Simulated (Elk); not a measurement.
One cell, run at 5 values of the angular cutoff lmaxapw (lmaxo lowered with it where it would exceed it).
The run: Ti (Fm-3m, 1 atom in the cell), by Elk, DFT, PBE, all-electron APW+lo, Dirac cores, scalar-relativistic bands; R·Gmax 8, smearing of 0.027 eV, 12×12×12 k-mesh.
ΔE is the total energy less its value at the largest setting, 12.
Dashed lines or grey bands mark the tolerance: 1 meV/atom.
On logarithmic panels, open markers lie below the reference value and filled ones above.
Values: 4, 5, 6, 8 and 12.

> How do the results converge (to 1 meV/atom)?

The total energy at the last setting but one, 8, is still more than 1 meV/atom from the largest setting's value, so the scan doesn't show it converged. It is off by 87 meV/atom at 4, 7.1 meV/atom at 6 and 1.2 meV/atom at 8 (always below it). Low angular cutoffs give energies below the limit: augmented waves cut at low l no longer match at the sphere boundary, so the truncation isn't variational.

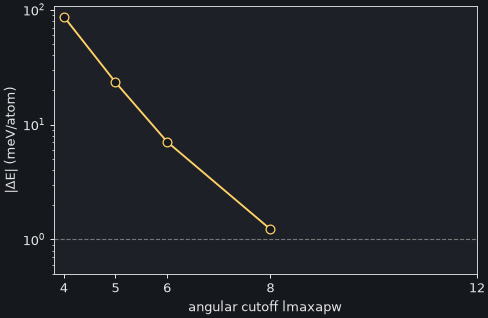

Timing: 5 timed runs behind this took 9.5 to 26 s of wall time each (median 13 s), on one thread (processor not recorded).
